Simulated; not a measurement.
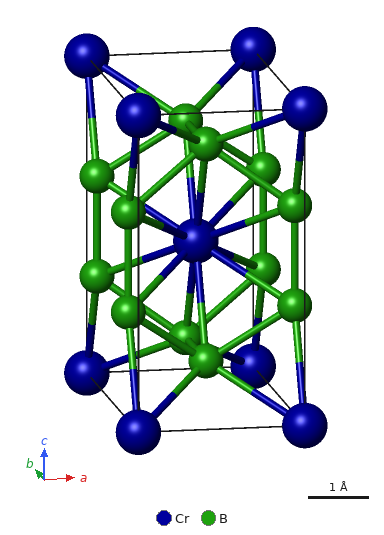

Ball-and-stick drawing of the structure, looking slightly off an axis. Atoms at the boundary of the conventional unit cell (the box) are drawn once for each face, edge or corner they touch. Cell: a = 2.85 Å, b = 4.73 Å, c = 5.46 Å, α = 90.00°, β = 90.00°, γ = 90.00°.

Source of the structure: a measured structure from the Crystallography Open Database. Earlier steps of the study may have refined or changed the cell and positions. It was run through an electronic-structure code as a DFT input.

Q: Notes on the structure:

A: Its composition is CrB4. It belongs to space group Immm (No. 71) and has a body-centred orthorhombic lattice. Content of the cell: 2 Cr, 8 B (Z = 2). Cr is coordinated by twelve B at about 2.1 to 2.2 Å. B is coordinated by four B and three Cr (about 1.7 to 1.9 Å to B, 2.1 to 2.2 Å to Cr). Some metal-metal contacts may not be counted. The bonds build a three-dimensional framework.

Results below were computed with DFT r2SCAN, scalar-relativistic, plane waves, PAW; the settings were plane waves up to 500 eV, k-points about 0.18 Å⁻¹ apart, Gaussian smearing of 0.1 eV, no spin polarisation (a spin-restricted run, not always the ground state).

Q: Metal, semiconductor or insulator?

A: No gap: in this calculation bands cross the Fermi level.

Q: How charged are the atoms, by the Bader scheme?

A: Cr +0.99 e; B -0.25 e.

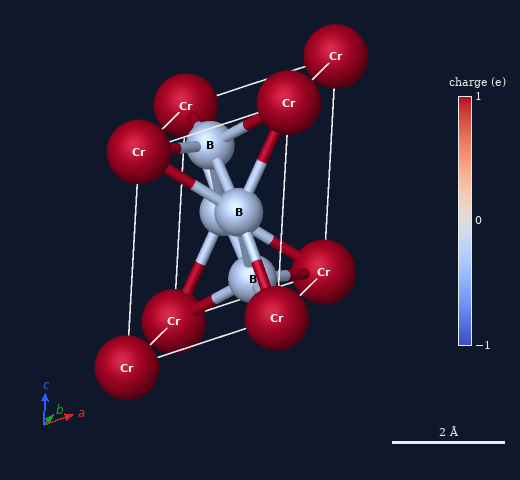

The atoms coloured by those charges. The run's cell of 5 atoms is drawn in a reduced setting, so axes and origin can differ from the first picture.

Q: Does this geometry sit at a stationary point of the energy?

A: Yes. All forces vanish to within 0.01 eV/Å. The pressure is 0.0 GPa, close to zero.

Time and hardware: a run of the r2SCAN single point behind this (5 atoms in its input) took 3.1 min of wall time on one thread of Arm Neoverse V1. Command: `dft run input.yaml --threads 1 --pin off --max-ram 2560MiB --backend cpu --events-out ev --progress --plain --runs-dir out`. The host was shared, and the program was a development build.
